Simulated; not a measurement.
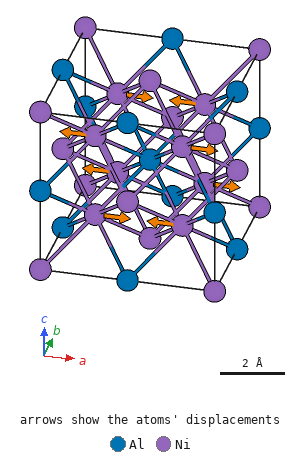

Normal modes of a crystal of AlNi$_{3}$, space group Fm-3m (No. 225), at the zone centre. The optical levels lie at 178 (×3), 229 (×3), 316 (×3) cm⁻¹. One mode is drawn. The orange arrows give the relative displacements of the atoms. Style: ball-and-stick. Shown: the conventional cell (4 times the calculation's cell), from a free direction. Lengths and directions refer to the drawn axes.

Theory: DFT PBE, scalar-relativistic, plane waves, PAW. Settings: plane-wave cutoff 420 eV; k-point mesh 14 × 14 × 14; occupations fermi dirac; smearing width 0.15 eV; no spin polarisation.

The frequencies depend somewhat on the k-mesh and the smearing.

Question: Which of these frequencies is the drawn mode's?

Answer: The level at 178 cm⁻¹. This is the T₂g mode (triply degenerate; one member of the set is drawn), the lowest optical level, Raman-active by symmetry. The Al and Ni (4a) atoms stay at rest; atoms of one kind move against one another, with no net shift of their sublattice.

Limits of the set-up: an element that often carries a moment was run without spin polarisation.

Time and hardware: the PBE phonon run behind this took 3.3 min (wall time) on one thread of Arm Neoverse V1, with a peak memory of 1.4 GiB. The command was `dft run input.yaml --threads 1 --pin off --max-ram 2560MiB --backend cpu --events-out ev --progress --plain --runs-dir out`. The host was shared with other jobs. The program was a development build.
